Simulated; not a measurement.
# HfC: superlattices, part 3 of 4

Aim: for HfC, find the formation energy and gap of short-period superlattices.

DFT PBE, scalar-relativistic, plane waves, PAW. Earlier steps stand in the parts before.

## (13) Relaxation

File input.yaml:

```yaml
crystal:
  lattice:
    - [3.3093664992, 0.0, 0.0]
    - [0.0, 3.3093664992, 0.0]
    - [0.0, 0.0, 14.0404529583]
  atoms:
    - { symbol: C, position: [0.0, 0.0, 0.0] }
    - { symbol: C, position: [0.5, 0.5, 0.1666666667] }
    - { symbol: Hf, position: [0.0, 0.0, 0.1666666667] }
    - { symbol: Hf, position: [0.5, 0.5, 0.0] }
    - { symbol: C, position: [0.0, 0.0, 0.3333333333] }
    - { symbol: C, position: [0.5, 0.5, 0.5] }
    - { symbol: Zr, position: [0.0, 0.0, 0.5] }
    - { symbol: Hf, position: [0.5, 0.5, 0.3333333333] }
    - { symbol: C, position: [0.0, 0.0, 0.6666666667] }
    - { symbol: C, position: [0.5, 0.5, 0.8333333333] }
    - { symbol: Zr, position: [0.0, 0.0, 0.8333333333] }
    - { symbol: Zr, position: [0.5, 0.5, 0.6666666667] }
basis:
  ecutwfc: 420
kpoints:
  mp_grid: { grid: [10, 10, 4] }
hamiltonian:
  xc: pbe
scf:
  occupations: { method: gaussian, width: 0.1 }
output:
  forces: true
  stress: true
  eigenvalues: true
  populations: true
relax:
  adjacent_minimum: "off"
  f_tol: 0.01
  max_steps: 45
  cell: { stress_tol: 0.05 }
```

Launch:

```console
dft run input.yaml --threads 2 --pin off --max-ram 5120MiB --backend cpu --events-out ev --progress --plain --runs-dir out
```

Standard output, cut to the lines that bear on the results:

```text
Warning: RAYON_NUM_THREADS=2 ignored (pool sized by the plan → 2); use --threads N
[...]
Pseudopotentials: kind: paw
Pseudopotential: C, paw, valence charge 4, recommended cutoff 420 eV (normal), C.paw
Pseudopotential: Hf, paw, valence charge 26, recommended cutoff 420 eV (normal), Hf.paw
Pseudopotential: Zr, paw, valence charge 12, recommended cutoff 420 eV (normal), Zr.paw
Functional definition: PBE
[...]
Crystal: 12 atoms, lattice volume = 153.770 Å³
[...]
relax step   4: F+E_penalty+E_count = -61231.88614873 eV  Δ(F+E_penalty+E_count) = +1.187e-6 eV  max|allowed force component| = 8.247e-3 eV/Å  Δτ_max = 0.0000 Å  P = -0.016 GPa  Ω = 153.786 Å³  stress off target by 3.09e-2 GPa  SCF on the basis re-selected at this cell (its energy is not [...]
```

## (14) The output, continued: superlattice of 3 and 3 planes along [0 0 1]

The log, continued:

```text
basis re-selected at this cell: Δ(F+E_penalty+E_count) = +1.187e-6 eV, ΔP = +0.002 GPa vs the last step (what re-selecting the basis moved, of the pressure what is left beyond the Pulay correction that the steps carried, after the strain that the cell walked since its last selection, with what the two solves' SCF thresholds leave and, on support functions, any second-order correction that the steps lacked; it is no measure of the basis error at this ecutwfc). This SCF's stress stands 3.09e-2 GPa from its target on what of the cell is left free (relax.cell.stress_tol is 5.00e-2 GPa) and its largest allowed force component is 8.25e-3 eV/Å (relax.f_tol is 1.00e-2 eV/Å): within both
SCF converged after 8 iterations
Free energy (F): -61231.886149 eV
Harris-Foulkes:  -61231.886149 eV  (|F-HF|=2.18e-11)
Internal energy: -61231.876843 eV  (E = F + TS)
E sigma→0 (E₀):  -61231.881496 eV
Entropy (-TS):   -0.009305 eV (-0.775 meV/atom)
Fermi energy:    17.430022 eV
--- Per-component energies (eV) ---
  E_band       = 62.736671
  E_kinetic    = 2800.454340
  E_local      = -26764.228226  (includes V_loc(G=0)·N_el)
  E_nonlocal   = -3338.029592
  E_hartree    = 12554.766439
  E_xc         = -1680.696172
  E_vxc        = -1738.713544  (∫ρ·V_xc dr)
  E_paw        = -30235.553631  (= ΣΔE_a)
  E_vpaw       = 3993.720262  (= ΣTr[D̂ρ^β])
  E_aug_tail   = 0.000113  (compensation charges beyond the density's cutoff)
  E_ewald      = -14568.590114
  E_smearing   = -0.009305  (= −TS)
  E_closure    = -0.000000  (closes the sum)
  Σ components = -61231.886149   (vs F -61231.886149, Δ=0.00e0)
--- Forces (eV/Å), atoms counted from 1 ---
  atom   1  C      0.00000000     0.00000000     0.00635737
  atom   2  C      0.00000000     0.00000000     0.00000000
  atom   3  Hf    -0.00000000    -0.00000000     0.00000000
  atom   4  Hf     0.00000000     0.00000000    -0.00824716
  atom   5  C      0.00000000     0.00000000    -0.00635737
  atom   6  C      0.00000000     0.00000000     0.00496522
  atom   7  Zr     0.00000000     0.00000000    -0.00751415
  atom   8  Hf     0.00000000     0.00000000     0.00824716
  atom   9  C     -0.00000000    -0.00000000     0.00000000
  atom  10  C      0.00000000     0.00000000    -0.00496522
  atom  11  Zr     0.00000000     0.00000000     0.00751415
  atom  12  Zr     0.00000000     0.00000000     0.00000000
  max |Σ_I F_I| component: 2.60e-18 eV/Å
--- Stress (GPa, compression-positive) ---
       -0.008065       0.000000       0.000000
        0.000000      -0.008065       0.000000
        0.000000       0.000000      -0.030914
  P = ⅓ Tr σ = -0.0157 GPa (-0.157 kbar)
--- Band table (eV; the first three rows and the last of 63) ---
  k-point 0: bands = ["-43.7526", "-43.7350", "-43.7157", "-30.6868", "-30.6373", "-30.5909", "-12.7083", "-12.5163", "-12.4166", "-12.4166", "-12.3348", "-12.3348", "-12.3046", "-12.2544", "-12.2544", "-9.0630", "-8.8129", "-8.6537", "-8.6537", "-8.5543", "-8.5543", "-8.5412", "-8.4552", "-8.4552", "5.4288", "6.1579", "6.2168", "6.2819", "6.2892", "6.2892", "6.3001", "6.3029", "6.3032", "6.3032", "6.3074", "6.3074", "6.3146", "6.3220", "6.3325", "6.3373", "6.3373", "6.3389", "6.3389", "6.3533", "6.3543", "6.3543", "6.4502", "6.5757", "7.0783", "7.3207", "7.3295", "13.9045", "13.9175", "15.0464", "15.0599", "15.0768", "15.6252", "16.1836", "16.1873", "17.0594", "17.0594", "17.0600", "17.0600", "17.1621", "17.1621", "17.1900", "17.1900", "17.4008", "17.4008", "17.5922", "17.6208", "18.3779", "18.3779", "18.3786", "18.6079", "18.6079", "18.6503", "20.3592", "20.4450", "20.7577", "20.9355", "20.9902", "20.9902"]
  k-point 1: bands = ["-43.7526", "-43.7350", "-43.7157", "-30.6868", "-30.6373", "-30.5909", "-12.7083", "-12.5163", "-12.4166", "-12.4166", "-12.3348", "-12.3348", "-12.3046", "-12.2544", "-12.2544", "-9.0631", "-8.8128", "-8.6537", "-8.6537", "-8.5543", "-8.5543", "-8.5413", "-8.4552", "-8.4552", "5.4542", "6.0654", "6.2414", "6.2819", "6.2892", "6.2892", "6.3001", "6.3008", "6.3032", "6.3032", "6.3074", "6.3074", "6.3146", "6.3220", "6.3325", "6.3372", "6.3372", "6.3389", "6.3389", "6.3533", "6.3543", "6.3543", "6.3543", "6.7780", "7.0841", "7.2707", "7.3124", "13.8008", "14.1839", "14.4284", "14.9485", "15.6609", "15.8993", "15.9454", "16.4836", "17.0012", "17.0012", "17.0322", "17.0322", "17.1782", "17.1782", "17.2141", "17.3635", "17.3635", "17.3801", "17.3801", "17.8340", "17.9758", "18.0174", "18.0174", "18.5781", "19.0471", "19.0471", "20.3209", "20.3209", "20.3691", "20.6892", "20.9665", "21.0467"]
  k-point 2: bands = ["-43.7526", "-43.7350", "-43.7157", "-30.6868", "-30.6373", "-30.5909", "-12.7083", "-12.5163", "-12.4166", "-12.4166", "-12.3348", "-12.3348", "-12.3046", "-12.2544", "-12.2544", "-9.0631", "-8.8127", "-8.6537", "-8.6537", "-8.5543", "-8.5543", "-8.5413", "-8.4552", "-8.4552", "5.4845", "5.9838", "6.2547", "6.2819", "6.2892", "6.2892", "6.2965", "6.3001", "6.3032", "6.3032", "6.3074", "6.3074", "6.3146", "6.3220", "6.3238", "6.3325", "6.3373", "6.3373", "6.3389", "6.3389", "6.3533", "6.3543", "6.3543", "6.9849", "7.0333", "7.2111", "7.2888", "13.9229", "13.9776", "14.5510", "14.7046", "15.7544", "15.7831", "16.8009", "16.8345", "16.8631", "16.8936", "16.9746", "16.9746", "17.0020", "17.0020", "17.2285", "17.2285", "17.3498", "17.3498", "17.6434", "17.6434", "17.6514", "17.6514", "18.2050", "18.4499", "19.5875", "19.5875", "19.7248", "19.7248", "20.3806", "20.6422", "21.1961", "21.2951"]
  k-point 62: bands = ["-43.7105", "-43.7105", "-43.7088", "-30.5690", "-30.5656", "-30.5655", "-12.7389", "-12.7389", "-12.6139", "-12.6139", "-12.4880", "-12.4880", "-12.4452", "-12.4431", "-12.4389", "-9.0938", "-9.0938", "-8.9368", "-8.9368", "-8.7788", "-8.7788", "-8.7244", "-8.7163", "-8.7133", "6.2813", "6.2957", "6.3057", "6.3074", "6.3080", "6.3080", "6.3102", "6.3102", "6.3116", "6.3116", "6.3146", "6.3166", "6.3284", "6.3285", "6.3311", "6.3333", "6.3333", "6.3337", "6.3337", "6.3367", "6.3367", "7.2068", "7.2344", "7.3292", "7.3561", "7.8625", "7.8733", "14.5249", "14.6372", "14.6824", "14.6824", "14.7225", "14.7225", "15.0131", "15.0131", "15.2579", "15.2579", "15.3450", "15.3450", "15.3880", "15.3880", "16.4475", "16.4896", "16.5410", "16.5758", "17.9538", "17.9538", "18.0597", "18.0597", "20.8002", "20.8002", "20.8861", "20.8861", "22.6761", "22.7237", "22.9694", "22.9694", "23.0884", "23.1129"]
--- Relaxed structure (3 steps of the walk, 3 accepted, 1 SCFs on fresh bases) ---
  F+E_penalty+E_count = -61231.88614873 eV   max|allowed force component| = 8.247e-3 eV/Å   (the final SCF, on the basis selected at the relaxed cell)
  cell:  # Å, volume = 153.7861 Å³
    - [3.309778539564801, 1.858867470390191e-36, 0.0]
    - [1.858867470390191e-36, 3.309778539564801, 0.0]
    - [0.0, 0.0, 14.038450113527539]
  atoms:
    - { symbol: C, position: [-4.810030158712602e-38, -5.0320315506531836e-39, 0.0017638821275728113] }
    - { symbol: C, position: [0.5, 0.5, 0.16666666666666663] }
    - { symbol: Hf, position: [3.5327821504144556e-37, -1.5688098363801102e-38, 0.16666666666666663] }
    - { symbol: Hf, position: [0.5, 0.5, 0.00140359890023148] }
    - { symbol: C, position: [-7.207645191670882e-38, -8.584053821702489e-39, 0.3315694512057604] }
    - { symbol: C, position: [0.5, 0.5, 0.4981318693846291] }
    - { symbol: Zr, position: [8.73205474966288e-39, -1.1514472195318165e-37, 0.4986154129599075] }
    - { symbol: Hf, position: [0.5, 0.5, 0.3319297344331018] }
    - { symbol: C, position: [8.73205474966288e-39, 1.1573672566502321e-37, 0.6666666666666665] }
    - { symbol: C, position: [0.5, 0.5, 0.8352014639487043] }
    - { symbol: Zr, position: [-3.0340190231879487e-38, 1.1218470339397393e-37, 0.8347179203734256] }
    - { symbol: Zr, position: [0.5, 0.5, 0.6666666666666665] }
--- Löwdin populations: 12 sites ---
  site symbol       q [e]
     0      C      4.7286
     1      C      4.7266
     2     Hf     25.2327
     3     Hf     25.2360
     4      C      4.7286
     5      C      4.7261
     6     Zr     11.2260
     7     Hf     25.2360
     8      C      4.7296
     9      C      4.7261
    10     Zr     11.2260
    11     Zr     11.2291
  spilling = 0.001800 (of n_electrons = 138.000000)
```

It took 2.6 min on 2 threads of Intel Xeon Platinum 8375C at 2.90GHz (Ice Lake), shared host; peak memory 1 GiB.

Step by step:

| step | energy from step 1 (eV/cell) | largest force component (eV/Å) | pressure (GPa) | volume (Å³) |
| --- | --- | --- | --- | --- |
| 1 | 0.0000 | 0.1961 | 0.00 | 153.77 |
| 2 | -0.0121 | 0.0570 | 0.01 | 153.78 |
| 3 | -0.0132 | 0.0086 | -0.02 | 153.79 |
| 4 | -0.0132 | 0.0082 | -0.02 | 153.79 |

Step 1 is the start. Step 4 repeats the geometry before on a plane-wave basis chosen anew for that cell, so the energy can jump there without any move; the table keeps such jumps.

| input's cell | before | after | change |
| --- | --- | --- | --- |
| a (Å) | 3.309 | 3.310 | +0.0 % |
| b (Å) | 3.309 | 3.310 | +0.0 % |
| c (Å) | 14.040 | 14.038 | -0.0 % |
| volume (Å³/atom) | 12.81 | 12.82 | +0.0 % |

The largest move, 0.03 Å, apart from the change of the cell, is shared by several atoms, C10 among them.

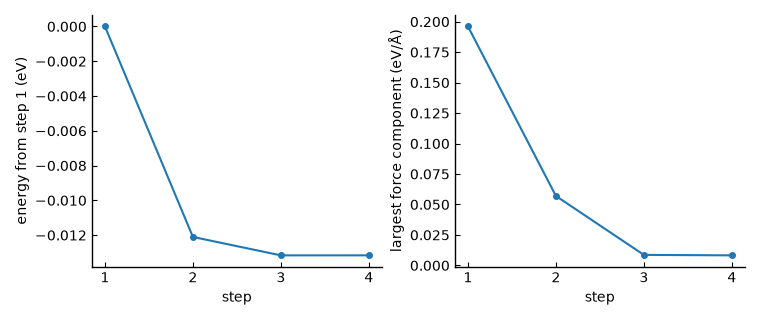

How energy and force went from step to step.

Site by site:

| atom | Löwdin electrons |
| --- | --- |
| C1 | 4.73 |
| C2 | 4.73 |
| Hf3 | 25.23 |
| Hf4 | 25.24 |
| C5 | 4.73 |
| C6 | 4.73 |
| Zr7 | 11.23 |
| Hf8 | 25.24 |
| C9 | 4.73 |
| C10 | 4.73 |
| Zr11 | 11.23 |
| Zr12 | 11.23 |

The Löwdin counts miss 0.25 of the 138 electrons, which the atomic orbitals do not span, so they are no charges.

## (15) Variant: ecutwfc 22.0 Ry, ecutrho_ratio 9, occupations.width 0.001

File input.yaml:

```yaml
crystal:
  lattice:
    - [3.3097785396, 0.0, 0.0]
    - [0.0, 3.3097785396, 0.0]
    - [0.0, 0.0, 14.0384501135]
  atoms:
    - { symbol: C, position: [0.0, 0.0, 0.0017638821] }
    - { symbol: C, position: [0.5, 0.5, 0.1666666667] }
    - { symbol: Hf, position: [0.0, 0.0, 0.1666666667] }
    - { symbol: Hf, position: [0.5, 0.5, 0.0014035989] }
    - { symbol: C, position: [0.0, 0.0, 0.3315694512] }
    - { symbol: C, position: [0.5, 0.5, 0.4981318694] }
    - { symbol: Zr, position: [0.0, 0.0, 0.498615413] }
    - { symbol: Hf, position: [0.5, 0.5, 0.3319297344] }
    - { symbol: C, position: [0.0, 0.0, 0.6666666667] }
    - { symbol: C, position: [0.5, 0.5, 0.8352014639] }
    - { symbol: Zr, position: [0.0, 0.0, 0.8347179204] }
    - { symbol: Zr, position: [0.5, 0.5, 0.6666666667] }
basis:
  ecutwfc: "22.0 Ry"
  ecutrho_ratio: 9
kpoints:
  mp_grid: { grid: [10, 10, 4] }
hamiltonian:
  xc: pbe
scf:
  occupations: { method: gaussian, width: 0.001 }
output:
  forces: true
  eigenvalues: true
  stress: true
```

Launch:

```console
dft run input.yaml --threads 2 --pin off --max-ram 5120MiB --backend cpu --events-out ev --progress --plain --runs-dir out
```

Standard output, cut to the lines that bear on the results:

```text
Warning: basis.ecutwfc = 299.325248705868 eV is below the records' recommended 420 eV, and the density's cutoff is lower with it unless basis.ecutrho_ratio is high enough to keep the records' density cutoff: compare with a run at a higher cutoff
Warning: RAYON_NUM_THREADS=2 ignored (pool sized by the plan → 2); use --threads N
[...]
[... 3 set-up lines as earlier in the session ...]
[...]
  atom   2  C      0.00000000     0.00000000     0.00000000
  atom   3  Hf     0.00000000     0.00000000     0.00000000
  atom   4  Hf     0.00000000     0.00000000     0.00135209
  atom   5  C      0.00000000     0.00000000    -0.03085696
  atom   6  C      0.00000000     0.00000000    -0.01425845
  atom   7  Zr     0.00000000     0.00000000    -0.00431421
  atom   8  Hf     0.00000000     0.00000000    -0.00135209
[...]
--- Stress (GPa, compression-positive) ---
        0.539999       0.000000       0.000000
        0.000000       0.539999       0.000000
        0.000000       0.000000       0.230368
  P = ⅓ Tr σ = 0.4368 GPa (4.368 kbar)
--- Band table (eV; the first three rows and the last of 63) ---
[...]
```

Wall time 23 s (2 threads of Intel Xeon Platinum 8375C at 2.90GHz (Ice Lake), shared host); peak memory 0.86 GiB.

| run | ending | energy change | pressure (GPa) | gap (eV) | force (eV/Å) | cycles | time |
| --- | --- | --- | --- | --- | --- | --- | --- |
| step 13 | converged | 0 | 0.0 | 0.00 | 0.01 | - | 2.6 min |
| variant | converged | +95.2 meV/atom (σ→0) | 0.4 | 0.00 | 0.03 | 7 | 23 s |

Changing the cutoff, numerical grids and smearing moves the energy by +95.2 meV/atom (σ→0 values), and the pressure goes from 0.0 to 0.4 GPa and the largest force goes from 0.01 to 0.03 eV/Å. More than one kind of setting changed, and this run alone doesn't tell their shares apart. The log warns that the cutoff is under what these potentials recommend, so the shift holds truncation error. These settings are too coarse to quote as the system's properties.

Derived from the relaxed structure:

| Item | Value |
| --- | --- |
| formation energy (meV/atom) | 2.2 |
| volume (Å³/atom) | 12.82 |
| gap on the mesh (eV) | 0 |

## (16) The 1/2 superlattice along [001]

It is made as the one before and holds 3 C, 2 Zr, 1 Hf.

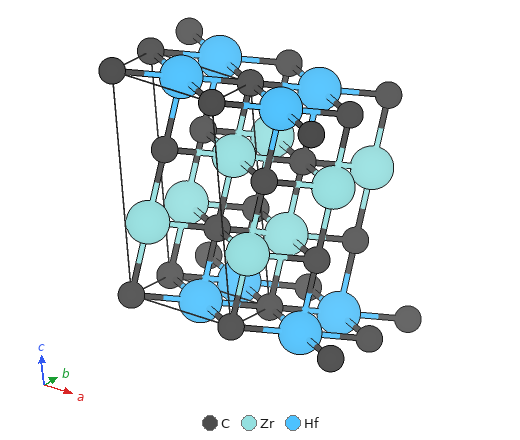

As built, seen slightly off an axis (carbon dark grey, zirconium light teal, hafnium blue). 2×2×1 cells are drawn; atoms on the faces stand again on the opposite ones.

## (17) Relaxation

File input.yaml:

```yaml
crystal:
  lattice:
    - [0.0, -3.3161211467, 0.0]
    - [3.3161211467, 0.0, 0.0]
    - [-1.6580605734, 1.6580605734, 7.0345552503]
  atoms:
    - { symbol: C, position: [0.0, 0.0, 0.0] }
    - { symbol: C, position: [0.6666666667, 0.6666666667, 0.3333333333] }
    - { symbol: Zr, position: [0.1666666667, 0.1666666667, 0.3333333333] }
    - { symbol: Hf, position: [0.5, 0.5, 0.0] }
    - { symbol: C, position: [0.3333333333, 0.3333333333, 0.6666666667] }
    - { symbol: Zr, position: [0.8333333333, 0.8333333333, 0.6666666667] }
basis:
  ecutwfc: 420
kpoints:
  mp_grid: { grid: [12, 12, 12] }
hamiltonian:
  xc: pbe
scf:
  occupations: { method: gaussian, width: 0.1 }
output:
  forces: true
  stress: true
  eigenvalues: true
  populations: true
relax:
  adjacent_minimum: "off"
  f_tol: 0.01
  max_steps: 45
  cell: { stress_tol: 0.05 }
```

Launch:

```console
dft run input.yaml --threads 2 --pin off --max-ram 5120MiB --backend cpu --events-out ev --progress --plain --runs-dir out
```

Standard output, cut to the lines that bear on the results:

```text
Warning: RAYON_NUM_THREADS=2 ignored (pool sized by the plan → 2); use --threads N
[...]
[... 5 set-up lines as earlier in the session ...]
[...]
Crystal: 6 atoms, lattice volume = 77.357 Å³
[...]
relax step   4: F+E_penalty+E_count = -24847.12172931 eV  Δ(F+E_penalty+E_count) = -1.231e-4 eV  max|allowed force component| = 3.629e-4 eV/Å  Δτ_max = 0.0024 Å  P = +0.001 GPa  Ω = 77.356 Å³  energy of the carried Pulay correction = +8.145e-7 eV  (6 SCF iters, dr2 threshold 1.49e-7 eV, accepted)
[...]
```

[end of part 3 of 4]
